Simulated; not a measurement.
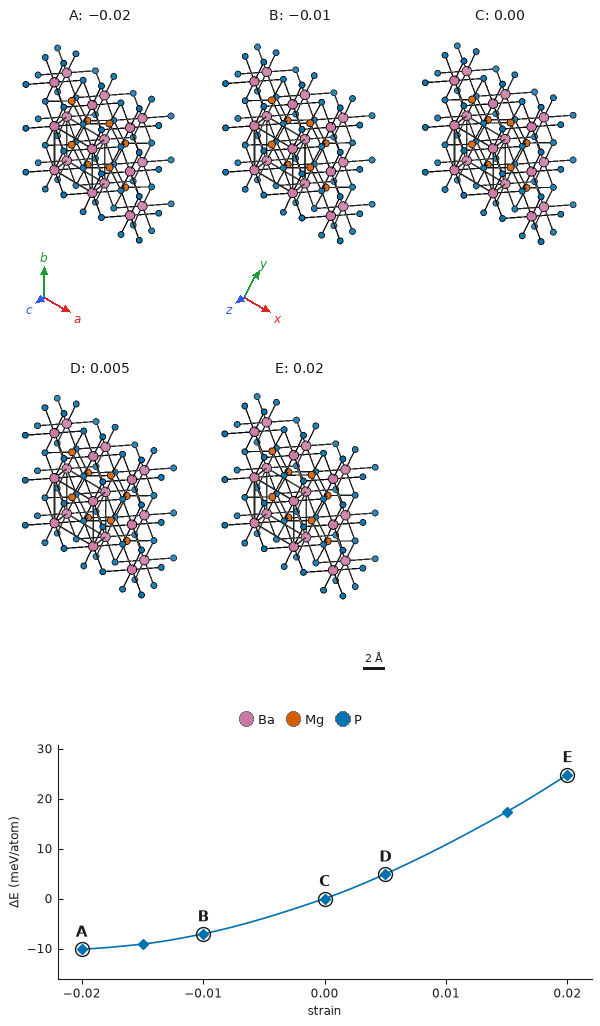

Solid BaMg2P2 (P-3m1): the cell is strained equally along x and y, with the atoms kept at their fractional coordinates. x, y and z are the Cartesian axes of the input. The lettered frames are marked on the plot. The picture is a ball-and-stick view of the cell of the calculation, repeated 2 × 2 × 1 with one cell outlined, seen along the c axis, with a slight tilt.

Theory: DFT LDA, scalar-relativistic, plane waves, PAW. Settings: plane-wave cutoff 420 eV; k-point mesh 9 × 9 × 4; occupations gaussian; smearing width 0.05 eV; no spin polarisation. Energies (free energies at the smearing named) are counted from the cell as listed in its source, which wasn't relaxed.

**Describe the profile.**

The lowest computed point lies at the strain −0.02 (−10.1 meV/atom). The energy is still falling at the end of the range, so the minimum along this coordinate lies there or beyond. The end points stand at −10.1 meV/atom (−0.02) and 24.8 meV/atom (0.02). The unrelaxed reference is under a pressure of −3.0 GPa, which tilts the curve. The distortion keeps the space group P-3m1. At the strain −0.02 the cell of the drawing goes a 4.374 → 4.287 Å, b 4.374 → 4.287 Å.

Timing: 7 of the runs behind this (LDA single point; inputs of 5 atoms) took 6.4 to 7.3 s of wall time each (median 7 s), on one thread (processor not recorded). The program was a development build.
